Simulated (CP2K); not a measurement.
## Energy of ScS along an even scaling of the cell

System: ScS (Fm-3m, 2 atoms in the cell).
Method: Kohn-Sham DFT of a periodic cell, PBE, GTH-PBE with UZH-TZVP basis, no spin polarisation (CP2K 2026.2).

The 6 runs differ only in the geometry, by an even scaling of the cell at fixed fractional positions. The structure derives from an entry of the Crystallography Open Database.

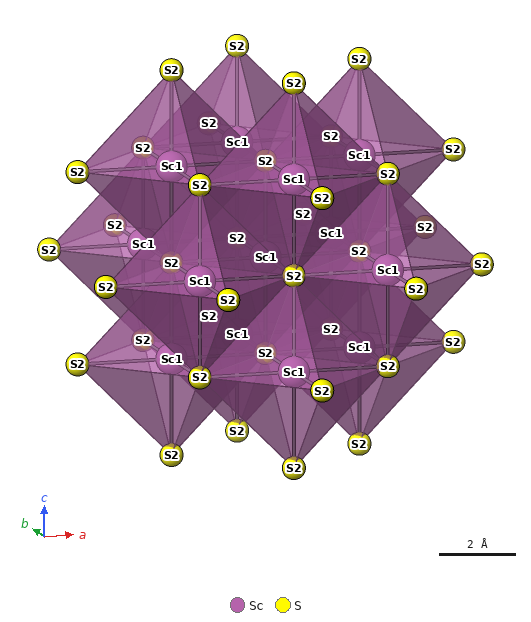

Figure 1. The structure of run 4 (polyhedral view of the cell 4 times as large as that of the calculation, set on its symmetry axes, seen slightly off an axis; polyhedra are completed across the faces of the cell; atoms are numbered from 1 in the order of the input).

## Input of run 4
```
&GLOBAL
  PROJECT scs_eos
  RUN_TYPE ENERGY_FORCE
  PRINT_LEVEL LOW
&END GLOBAL
&FORCE_EVAL
  METHOD QS
  STRESS_TENSOR ANALYTICAL
  &DFT
    BASIS_SET_FILE_NAME BASIS_MOLOPT_UZH
    POTENTIAL_FILE_NAME POTENTIAL_UZH
    WFN_RESTART_FILE_NAME previous-RESTART.kp
    &MGRID
      CUTOFF 450
      REL_CUTOFF 60
      NGRIDS 5
    &END MGRID
    &QS
      METHOD GPW
      EPS_DEFAULT 1.0E-10
    &END QS
    &KPOINTS
      SCHEME MONKHORST-PACK 9 9 9
      GAMMA_CENTERED T
      SYMMETRY T
      SYMMETRY_BACKEND SPGLIB
    &END KPOINTS
    &SCF
      SCF_GUESS RESTART
      EPS_SCF 1.0E-6
      MAX_SCF 100
      ADDED_MOS 13
      CHOLESKY OFF
      EPS_EIGVAL 1.0E-7
      &DIAGONALIZATION ON
        ALGORITHM STANDARD
      &END DIAGONALIZATION
      &MIXING ON
        METHOD BROYDEN_MIXING
        ALPHA 0.4
        BETA 1.5
        NBUFFER 8
      &END MIXING
      &SMEAR ON
        METHOD FERMI_DIRAC
        ELECTRONIC_TEMPERATURE [K] 580.226
      &END SMEAR
    &END SCF
    &XC
      &XC_FUNCTIONAL PBE
      &END XC_FUNCTIONAL
    &END XC
    &PRINT
      &KPOINTS ON
      &END KPOINTS
      &MULLIKEN ON
      &END MULLIKEN
      &MO ON
        ENERGIES T
        OCCUPATION_NUMBERS T
        &EACH
          QS_SCF 0
        &END EACH
        ADD_LAST NUMERIC
      &END MO
    &END PRINT
  &END DFT
  &SUBSYS
    &CELL
      A 3.6771058176 0.0000000000 0.0000000000
      B 1.8385529088 3.1844670505 0.0000000000
      C 1.8385529088 1.0614890169 3.0023443278
      PERIODIC XYZ
    &END CELL
    &COORD
      Sc  3.6771058176 2.1229780337 1.5011721639
      S   0.0000000000 0.0000000000 0.0000000000
    &END COORD
    &KIND Sc
      BASIS_SET TZVP-MOLOPT-PBE-GTH-q11
      POTENTIAL GTH-PBE-q11
    &END KIND
    &KIND S
      BASIS_SET TZVP-MOLOPT-PBE-GTH-q6
      POTENTIAL GTH-PBE-q6
    &END KIND
    &PRINT
      &ATOMIC_COORDINATES ON
      &END ATOMIC_COORDINATES
      &CELL ON
      &END CELL
      &SYMMETRY ON
      &END SYMMETRY
    &END PRINT
  &END SUBSYS
  &PRINT
    &FORCES ON
    &END FORCES
    &STRESS_TENSOR ON
    &END STRESS_TENSOR
  &END PRINT
&END FORCE_EVAL
```

Command:
```bash
OMP_NUM_THREADS=1 cp2k.psmp -i scs_eos.inp -o scs_eos.out
```

Run 5 differs from it as follows:
```diff
-      A 3.6771058176 0.0000000000 0.0000000000
-      B 1.8385529088 3.1844670505 0.0000000000
-      C 1.8385529088 1.0614890169 3.0023443278
+      A 3.7009837972 0.0000000000 0.0000000000
+      B 1.8504918986 3.2051459874 0.0000000000
+      C 1.8504918986 1.0683819958 3.0218406165
-      Sc  3.6771058176 2.1229780337 1.5011721639
+      Sc  3.7009837972 2.1367639916 1.5109203083
```

## Results, with one run withheld

| run | volume per atom (Å³) | free energy per atom, from the lowest run given (meV) | pressure (GPa) |
| --- | --- | --- | --- |
| 1 | 16.199 | 47.20 | 10.86 |
| 2 | 16.544 | 27.04 | 7.94 |
| 3 | 16.889 | 12.78 | 5.30 |
| 4 | 17.578 | 0.00 | 0.79 |
| 5 | 17.923 | ? | ? |
| 6 | 18.267 | 4.76 | −2.88 |

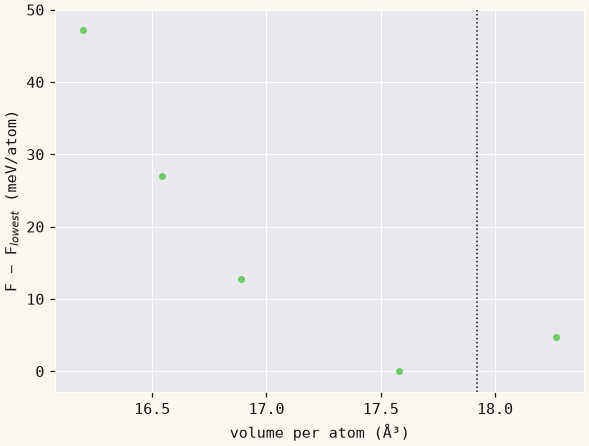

Figure 2. Free energy per atom of the runs given; the dotted line marks run 5.

What should run 5 give?

A cubic polynomial in V^(−2/3) (the Birch–Murnaghan form), fitted to the 5 runs given, misses them by at most 0.02 meV per atom. With x = V^(−2/3) − 0.15084 Å⁻², it reads F = 7.5346 + 4277.8 x + 5.8172e+05 x² + 3.5378e+05 x³ (meV per atom). At run 5 it gives 0.40 meV per atom, and the run itself gives 0.41. The slope of the fit gives a pressure −dF/dV of −1.14 GPa there, and the run prints −1.14 GPa. The fit has its minimum at 17.716 Å³ per atom, where V d²F/dV² gives 101 GPa: the bulk modulus at this level, since symmetry fixes the shape and the positions.

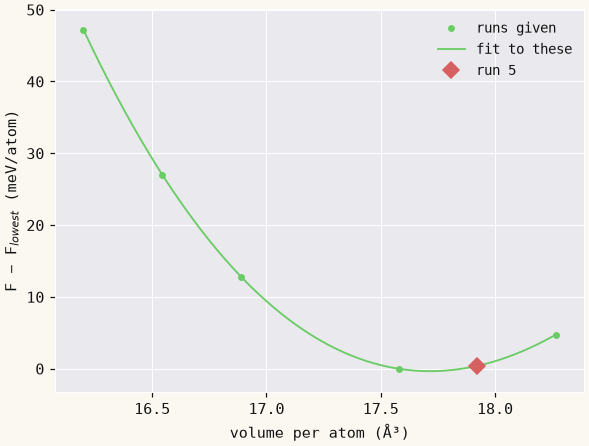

Figure 3. The fit and the withheld run.

## Some lines of the output (run 5)
```
[...]
 CELL| Volume [angstrom^3]:                                            35.845658
 CELL_REF| Volume [angstrom^3]:                                        35.845658
                        Smear method:                                FERMI_DIRAC
  Step     Update method      Time    Convergence         Total energy    Change
  Fermi energy:                                                 0.37067337263659
  Total energy:                                               -56.99414771565315
  Total energy (extrapolated to T->0):                        -56.99398354005433
 MO| E(Fermi):            0.370673 a.u.         10.086535 eV
 MO| Band gap:            0.111077 a.u.          3.022551 eV
```

Notes: The cell holds an odd number of electrons but the run has no spin polarisation.

Timing: 6 timed runs behind this (PBE single point; inputs of 2 atoms) took 58 to 68 s of wall time each (median 63 s), on one thread of Intel Xeon Platinum 8488C (Sapphire Rapids). The hosts were shared with other jobs, which can slow a run.
